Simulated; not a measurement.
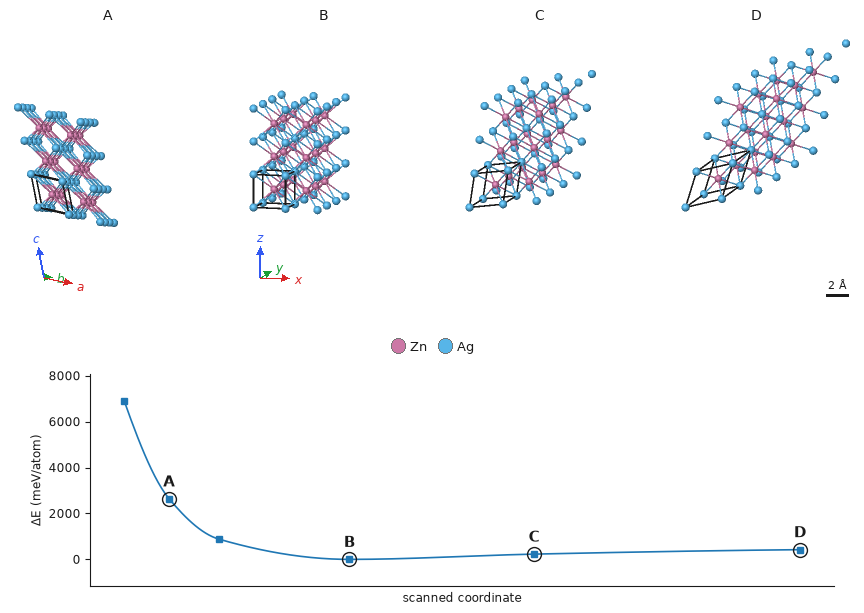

A scan of solid ZnAg (Pm-3m) along one coordinate. x, y and z are the Cartesian axes of the input. A ball-and-stick model of the cell of the calculation, repeated 2 × 3 × 3 with one cell outlined, seen slightly off an axis.

The calculation used DFT PBE, scalar-relativistic, plane waves, PAW. (plane-wave cutoff 420 eV; k-point mesh 16 × 16 × 16; occupations gaussian; smearing width 0.15 eV; no spin polarisation). Energies (free energies at the smearing named) are counted from the cell as listed in its source, which wasn't relaxed.

Which coordinate changes from frame to frame?

The ratio of the cell's length along [111] to its lengths across, counted as 1 for the reference, is changed at fixed volume (a trigonal path), with the atoms kept at their fractional coordinates. In the frames the relative ratio is 0.60 (A), 1.00 (B), 1.41 (C), 2.00 (D). Of the computed points the lowest is at the relative ratio 1.00, 0 meV/atom. At the ends of the scan the energy is 6909 meV/atom (0.50) and 423 meV/atom (2.00). The unrelaxed reference is under a pressure of 2.6 GPa. The distortion takes the space group from Pm-3m to R-3m, except for Fm-3m at 2.00. At the relative ratio 2.00 the cell of the drawing goes a 3.156 → 3.542 Å, b 3.156 → 3.542 Å, c 3.156 → 3.542 Å, α 90.0° → 60.0°, β 90.0° → 60.0°, γ 90.0° → 60.0°.

Time and hardware: 6 of the runs behind this (PBE single point; inputs of 2 atoms) took 3.9 to 10 s of wall time each (median 7 s), on one thread (processor not recorded). Launch command: `dft run input.yaml --threads 1 --pin off --max-ram 1228MiB --backend cpu --events-out ev --progress --plain --runs-dir out`. The program was a development build.
